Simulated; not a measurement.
## Single-point calculation, with input and output: CoO (part 1 of 2)

The run: single-point calculation of CoO (16 atoms in the cell). Method and program: DFT, PBE, plane waves, PAW, spin-polarised.

The structure derives from an entry of the Crystallography Open Database. Figures and captions count atoms from 1; the log counts them from 0 in places.

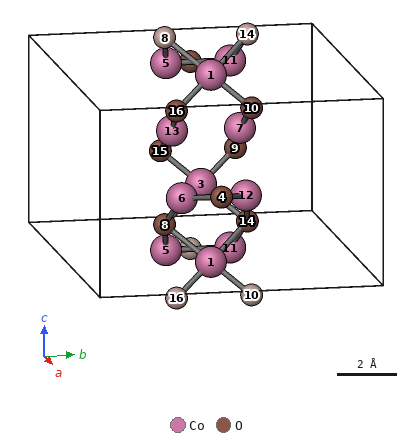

Fig. 1: The input geometry (ball-and-stick view of the cell of the calculation, with the vacuum cut short, seen slightly off an axis; neighbours outside the cell are drawn fainter; atoms are numbered from 1 in the order of the input). An atom can appear more than once, as a periodic image. Near neighbours in the periodic cell (some may lie outside the picture): Co has 4 O at 1.80 to 2.06 Å; O has 2 Co at 1.74 to 1.80 Å; Co has 1 Co at 2.24 Å and 2 O at 1.79 to 1.86 Å; Co has 2 O at 1.74 Å; O has 4 Co at 1.86 to 2.06 Å.

Summary

- outcome: converged
- electrons treated: 184
- free energy: −45532.4621 eV
- Fermi energy: −2.781 eV
- gap on the k-point mesh: none (metallic)
- net moment of the cell: 17.25 μB
- integrated absolute moment: 17.81 μB
- largest force (length of the vector): 0.015 eV/Å
- hardware: 4 threads of Intel Xeon (Sapphire Rapids), 16 GiB of memory available, shared host
- wall time: 49 s (CPU time 3 min)
- peak memory: 3.2 GiB

Settings noted for this run: scf.convergence.dr2_threshold set to 1e-05. These settings are looser than, or depart from, a standard set-up, so the numbers are not reference values for this system. The program warns: the SCF threshold is loose for the printed forces; the SCF threshold is looser than advised for the printed stress.

Input file
```yaml
crystal:
  lattice:
    - [12.5, 0.0, 0.0]
    - [0.0, 12.3, 0.0]
    - [0.0, 0.0, 6.5573229135]
  atoms:
    - { symbol: Co, position: [0.569268749, 0.5, -0.0139466831], spin: 2.74 }
    - { symbol: O, position: [0.2806719612, 0.5, 0.940983759], spin: 0.35 }
    - { symbol: Co, position: [0.430731251, 0.5, 0.3472800164], spin: 2.74 }
    - { symbol: O, position: [0.7193280388, 0.5, 0.3923495744], spin: 0.35 }
    - { symbol: Co, position: [0.3897016266, 0.408929113, -0.0167474466], spin: 2.74 }
    - { symbol: Co, position: [0.6102983734, 0.408929113, 0.3500807799], spin: 2.74 }
    - { symbol: Co, position: [0.5, 0.596479529, 0.6666666667], spin: 2.74 }
    - { symbol: O, position: [0.5, 0.3823535124, 0.1666666667], spin: 0.35 }
    - { symbol: O, position: [0.3867670551, 0.6066280142, 0.5147587319], spin: 0.35 }
    - { symbol: O, position: [0.6132329449, 0.6066280142, 0.8185746014], spin: 0.35 }
    - { symbol: Co, position: [0.3897016266, 0.591070887, -0.0167474466], spin: 2.74 }
    - { symbol: Co, position: [0.6102983734, 0.591070887, 0.3500807799], spin: 2.74 }
    - { symbol: Co, position: [0.5, 0.403520471, 0.6666666667], spin: 2.74 }
    - { symbol: O, position: [0.5, 0.6176464876, 0.1666666667], spin: 0.35 }
    - { symbol: O, position: [0.3867670551, 0.3933719858, 0.5147587319], spin: 0.35 }
    - { symbol: O, position: [0.6132329449, 0.3933719858, 0.8185746014], spin: 0.35 }
basis:
  ecutwfc: 420
kpoints:
  mp_grid: { grid: [1, 1, 8] }
hamiltonian:
  xc: pbe
scf:
  occupations: { method: gaussian, width: 0.05 }
  lower_state_search: "off"
  convergence: { dr2_threshold: 1.0e-05 }
output:
  forces: true
  eigenvalues: true
  stress: true
magnetization:
  spin_polarized: true
```

Launched with:
```bash
dft run input.yaml --threads 4 --pin off --max-ram 11264MiB --backend cpu --events-out ev --progress --plain --runs-dir out
```

What the program printed
```
Warning: scf.convergence.dr2_threshold = 1e-5 eV is looser than this run's default, which is 1e-7 eV or tighter. The error in the forces grows as the threshold's square root, so leave the key out unless less accurate forces are enough
Warning: output.stress: scf.convergence.dr2_threshold = 1e-5 eV is looser than the 1.6e-9 eV advised for a printed stress (1e-10 eV for each atom of the cell: 16). What an SCF threshold leaves in a stress goes as its square root, and in the free energy as the threshold itself, and one threshold admits the most on a small cell: of the crystals measured, under no hybrid functional and no lock of the moments, on runs that ended without the residual-converged pass, on stresses that held no estimate of that error, the worst erred by over 100 MPa in a component at 1e-7 eV an atom and by under 5 at 1e-10. Set scf.convergence.dr2_threshold to 1.6e-9 eV or tighter. The threshold is an SCF's pass mark: one that does not reach it within its budget of iterations ends unconverged, or closes short of it on a stop that the run arms, and scf.convergence.dr2_threshold's page says what that costs each kind of run
Engine: dft, x86_64-unknown-linux-gnu
Pseudopotentials: kind: paw
Pseudopotential: Co, paw, valence charge 17, recommended cutoff 420 eV (normal), Co.paw
Pseudopotential: O, paw, valence charge 6, recommended cutoff 420 eV (normal), O.paw
Functional definition: PBE
  parameter kappa = 0.804
  parameter beta = 0.06672455060314922
  exchange = pbe_x(kappa = kappa, mu = beta*pi^2/3)
  correlation = pbe_c(beta = beta)
Crystal: 16 atoms, lattice volume = 1008.188 Å³
Basis set: ecut = 420 eV, 19677 PW (Γ), exchange–correlation on 180×180×90 points (8 copies of the dense FFT grid, shifted against one another)
Bands: 126, of which v1, the nominal top of the filled ones, is band 92 counted from 1 (91 counted from 0)
Symmetry: 4 space group operations
Space group: P2/m (ITA 10), of the structure as read, at distance tolerance 1.0e-4 Å
Magnetic group: BNS 10.42 (UNI 49), of the structure as read, at distance tolerance 1.0e-4 Å
k-points: 5 of 8
Non-local potential: Co, projectors of the file, l = 0: 3, l = 1: 2, l = 2: 3, l = 3: 1
Non-local potential: O, projectors of the file, l = 0: 2, l = 1: 2, l = 2: 1
PAW form: soft (Blöchl's): semilocal exchange-correlation on the pseudo side does not see the compensation charge
PAW one-centre angular grid: Co, 590 points (default); XC on 64 Gauss nodes
PAW one-centre angular grid: O, 110 points (default); XC on 64 Gauss nodes
Initial density: superposition of atomic densities (neutral atoms: chi_scale 0, normalization atom)
Starting moments: Σ|m| = 24.72 μB on 16 of 16 sites
Initial wavefunctions: pseudopotential atomic-orbital guess
Functional: x = pbe(κ = 0.804, μ = 0.2195149727645171), c = pbe(β = 0.06672455060314922)
SCF iter   1: F=—  HF=-45540.478621 eV  |F-HF|=—  |Δ(HF+E_count)|=         —  Δρ=4.08e-2 (↑3.46e-2 ↓4.08e-2)  dr2=4.98e1  dr2_m=2.24e0  M=20.248 μB ∫|m|=20.477 μB  β_m=0.30  ethr=3.10e-3  ⟨swp⟩=9.1  Hψ=6183  notcnv=0  defer=36
preconditioner: auto → LDOS  [metal: Δε(μ)=0.007 eV  Ē_g=10.671 eV  σ=0.050 eV  W_gap=0.08  n_scr=140 (ndim 8)  ℏωp=12.8 eV  f_vac=0.744  D(μ)=22.04/eV (n_scr^D=128)]
spin=Collinear: LDOS preconditioning applied to the charge; magnetization (m = ρ↑ − ρ↓) channel mixes plain (no charge-response kernel on spin).
SCF iter   2: F=—  HF=-45534.993176 eV  |F-HF|=—  |Δ(HF+E_count)|=    5.49e0  Δρ=2.80e-2 (↑2.80e-2 ↓2.67e-2)  dr2=2.44e1  dr2_m=1.28e0  M=20.000 μB ∫|m|=20.275 μB  β_m=0.30  ethr=3.10e-3  ⟨swp⟩=2.7  Hψ=2187  notcnv=0  defer=174
SCF iter   3: F=—  HF=-45531.567060 eV  |F-HF|=—  |Δ(HF+E_count)|=    3.43e0  Δρ=1.85e-2 (↑1.85e-2 ↓1.30e-2)  dr2=4.95e0  dr2_m=1.12e0  M=19.481 μB ∫|m|=19.777 μB  β_m=0.30  ethr=3.10e-3  ⟨swp⟩=3.0  Hψ=2037  notcnv=0  defer=189
SCF iter   4: F=—  HF=-45531.578151 eV  |F-HF|=—  |Δ(HF+E_count)|=   1.11e-2  Δρ=1.21e-2 (↑1.21e-2 ↓1.01e-2)  dr2=1.23e0  dr2_m=8.51e-1  M=19.365 μB ∫|m|=19.695 μB  β_m=0.30  ethr=2.69e-3  ⟨swp⟩=2.4  Hψ=1669  notcnv=0  defer=185
SCF iter   5: F=—  HF=-45531.830524 eV  |F-HF|=—  |Δ(HF+E_count)|=   2.52e-1  Δρ=1.16e-2 (↑1.09e-2 ↓1.16e-2)  dr2=5.61e-1  dr2_m=1.01e0  M=18.732 μB ∫|m|=19.112 μB  β_m=0.30  ethr=6.69e-4  ⟨swp⟩=2.0  Hψ=1565  notcnv=0  defer=187
SCF iter   6: F=—  HF=-45532.065818 eV  |F-HF|=—  |Δ(HF+E_count)|=   2.35e-1  Δρ=9.96e-3 (↑9.39e-3 ↓9.96e-3)  dr2=1.29e-1  dr2_m=8.26e-1  M=18.387 μB ∫|m|=18.808 μB  β_m=0.30  ethr=3.05e-4  ⟨swp⟩=2.0  Hψ=1408  notcnv=0  defer=187
SCF iter   7: F=—  HF=-45532.205992 eV  |F-HF|=—  |Δ(HF+E_count)|=   1.40e-1  Δρ=1.03e-2 (↑7.79e-3 ↓1.03e-2)  dr2=1.61e-1  dr2_m=7.33e-1  M=18.109 μB ∫|m|=18.561 μB  β_m=0.30  ethr=7.00e-5  ⟨swp⟩=2.0  Hψ=1571  notcnv=0  defer=187
SCF iter   8: F=—  HF=-45532.292557 eV  |F-HF|=—  |Δ(HF+E_count)|=   8.66e-2  Δρ=1.08e-2 (↑6.88e-3 ↓1.08e-2)  dr2=3.78e-1  dr2_m=6.65e-1  M=17.802 μB ∫|m|=18.288 μB  β_m=0.30  ethr=7.00e-5  ⟨swp⟩=1.5  Hψ=1084  notcnv=0  defer=187
SCF iter   9: F=—  HF=-45532.374022 eV  |F-HF|=—  |Δ(HF+E_count)|=   8.15e-2  Δρ=1.24e-2 (↑6.27e-3 ↓1.24e-2)  dr2=9.38e-1  dr2_m=6.66e-1  M=17.509 μB ∫|m|=18.029 μB  β_m=0.30  ethr=7.00e-5  ⟨swp⟩=2.0  Hψ=1117  notcnv=0  defer=187
SCF iter  10: F=—  HF=-45532.440431 eV  |F-HF|=—  |Δ(HF+E_count)|=   6.64e-2  Δρ=1.26e-2 (↑5.33e-3 ↓1.26e-2)  dr2=1.39e0  dr2_m=5.34e-1  M=17.363 μB ∫|m|=17.902 μB  β_m=0.30  ethr=7.00e-5  ⟨swp⟩=1.0  Hψ=1184  notcnv=0  defer=187
SCF iter  11: F=—  HF=-45532.454981 eV  |F-HF|=—  |Δ(HF+E_count)|=   1.46e-2  Δρ=1.15e-2 (↑4.24e-3 ↓1.15e-2)  dr2=1.38e0  dr2_m=3.69e-1  M=17.335 μB ∫|m|=17.883 μB  β_m=0.30  ethr=7.00e-5  ⟨swp⟩=2.0  Hψ=1177  notcnv=0  defer=187
SCF iter  12: F=—  HF=-45532.513637 eV  |F-HF|=—  |Δ(HF+E_count)|=   5.87e-2  Δρ=1.20e-2 (↑4.20e-3 ↓1.20e-2)  dr2=1.93e0  dr2_m=2.90e-1  M=17.276 μB ∫|m|=17.827 μB  β_m=0.30  ethr=7.00e-5  ⟨swp⟩=2.0  Hψ=1192  notcnv=0  defer=187
SCF iter  13: F=—  HF=-45532.504037 eV  |F-HF|=—  |Δ(HF+E_count)|=   9.60e-3  Δρ=1.05e-2 (↑3.90e-3 ↓1.05e-2)  dr2=1.69e0  dr2_m=1.80e-1  M=17.268 μB ∫|m|=17.823 μB  β_m=0.30  ethr=7.00e-5  ⟨swp⟩=1.9  Hψ=1262  notcnv=0  defer=190
SCF iter  14: F=—  HF=-45532.544525 eV  |F-HF|=—  |Δ(HF+E_count)|=   4.05e-2  Δρ=1.16e-2 (↑4.68e-3 ↓1.16e-2)  dr2=2.38e0  dr2_m=1.60e-1  M=17.257 μB ∫|m|=17.811 μB  β_m=0.30  ethr=7.00e-5  ⟨swp⟩=1.5  Hψ=1119  notcnv=0  defer=190
SCF iter  15: F=—  HF=-45532.450868 eV  |F-HF|=—  |Δ(HF+E_count)|=   9.37e-2  Δρ=4.80e-3 (↑2.95e-3 ↓4.80e-3)  dr2=4.78e-1  dr2_m=3.55e-2  M=17.264 μB ∫|m|=17.821 μB  β_m=0.30  ethr=7.00e-5  ⟨swp⟩=2.0  Hψ=1604  notcnv=0  defer=190
Mixer restart at iter 15: flushing history
spin-set hold released at iteration 15 (site moments' squared step at or under half its running peak, from the soft ceiling on): the magnetisation degrees of freedom join the quasi-Newton model from the next iteration; the mixer history was flushed
SCF iter  16: F=—  HF=-45532.443142 eV  |F-HF|=—  |Δ(HF+E_count)|=   7.73e-3  Δρ=2.62e-3 (↑2.41e-3 ↓2.62e-3)  dr2=1.88e-1  dr2_m=1.72e-2  M=17.258 μB ∫|m|=17.815 μB  β_m=0.53  ethr=7.00e-5  ⟨swp⟩=1.8  Hψ=1280  notcnv=0  defer=193
SCF iter  17: F=—  HF=-45532.449908 eV  |F-HF|=—  |Δ(HF+E_count)|=   6.77e-3  Δρ=1.59e-3 (↑1.09e-3 ↓1.59e-3)  dr2=2.69e-3  dr2_m=1.59e-2  M=17.251 μB ∫|m|=17.810 μB  β_m=0.58  ethr=7.00e-5  ⟨swp⟩=1.9  Hψ=1089  notcnv=0  defer=193
SCF iter  18: F=—  HF=-45532.463422 eV  |F-HF|=—  |Δ(HF+E_count)|=   1.35e-2  Δρ=1.65e-3 (↑5.11e-4 ↓1.65e-3)  dr2=2.78e-2  dr2_m=5.19e-3  M=17.250 μB ∫|m|=17.812 μB  β_m=0.76  ethr=1.46e-6  ⟨swp⟩=2.1  Hψ=2187  notcnv=0  defer=193
SCF iter  19: F=—  HF=-45532.461422 eV  |F-HF|=—  |Δ(HF+E_count)|=   2.00e-3  Δρ=3.63e-4 (↑2.35e-4 ↓3.63e-4)  dr2=1.53e-3  dr2_m=2.53e-4  M=17.251 μB ∫|m|=17.812 μB  β_m=0.69  ethr=1.46e-6  ⟨swp⟩=2.5  Hψ=2190  notcnv=0  defer=193
SCF iter  20: F=—  HF=-45532.461783 eV  |F-HF|=—  |Δ(HF+E_count)|=   3.60e-4  Δρ=3.21e-4 (↑1.13e-4 ↓3.21e-4)  dr2=8.45e-4  dr2_m=2.81e-4  M=17.251 μB ∫|m|=17.813 μB  β_m=0.74  ethr=8.31e-7  ⟨swp⟩=2.0  Hψ=1812  notcnv=0  defer=193
SCF iter  21: F=—  HF=-45532.462096 eV  |F-HF|=—  |Δ(HF+E_count)|=   3.14e-4  Δρ=8.66e-5 (↑5.86e-5 ↓8.66e-5)  dr2=1.25e-4  dr2_m=9.62e-6  M=17.250 μB ∫|m|=17.812 μB  β_m=0.71  ethr=4.59e-7  ⟨swp⟩=2.0  Hψ=1488  notcnv=0  defer=193
iter 22 met the thresholds in force, and the SCF goes on: an eigenvalue changes by 11.67 meV, over its tolerance of 0.50 meV (output.eigenvalues, Limitations)
SCF iter  22: F=-45532.462123 eV  HF=-45532.462092 eV  |F-HF|=3.04e-5  |Δ(HF+E_count)|=   4.15e-6  Δρ=1.46e-5 (↑1.02e-5 ↓1.46e-5)  dr2=3.85e-6  dr2_m=7.54e-7  M=17.250 μB ∫|m|=17.812 μB  β_m=0.67  ethr=5.43e-9  ⟨swp⟩=16.7  Hψ=7252  notcnv=0
SCF iter  23: F=-45532.462125 eV  HF=-45532.462118 eV  |F-HF|=6.73e-6  |Δ(HF+E_count)|=   2.56e-5  Δρ=7.53e-6 (↑4.82e-6 ↓7.53e-6)  dr2=7.01e-7  dr2_m=1.36e-7  M=17.250 μB ∫|m|=17.812 μB  ethr=2.09e-9  ⟨swp⟩=8.5  Hψ=5097  notcnv=0
SCF 1 converged in 23 iterations: F = -45532.462125 eV  dr2 = 7.01e-7
  greatest PAW one-centre occupation: 1.002 electrons in one spin orbital (limit 2), on the Co atom at site 11 (counted from 0), in its partial waves of l = 1
```

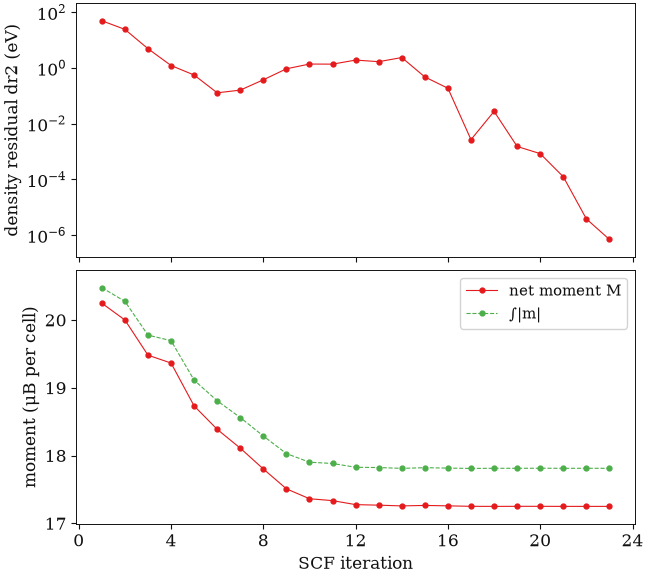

Fig. 2: Convergence of the self-consistent field: density residual dr2 and magnetic moment against the SCF iteration. The residual falls unevenly and jumps up by a factor of two or more 3 times on the way down. The net moment goes from 20.2 to 17.2 μB per cell.
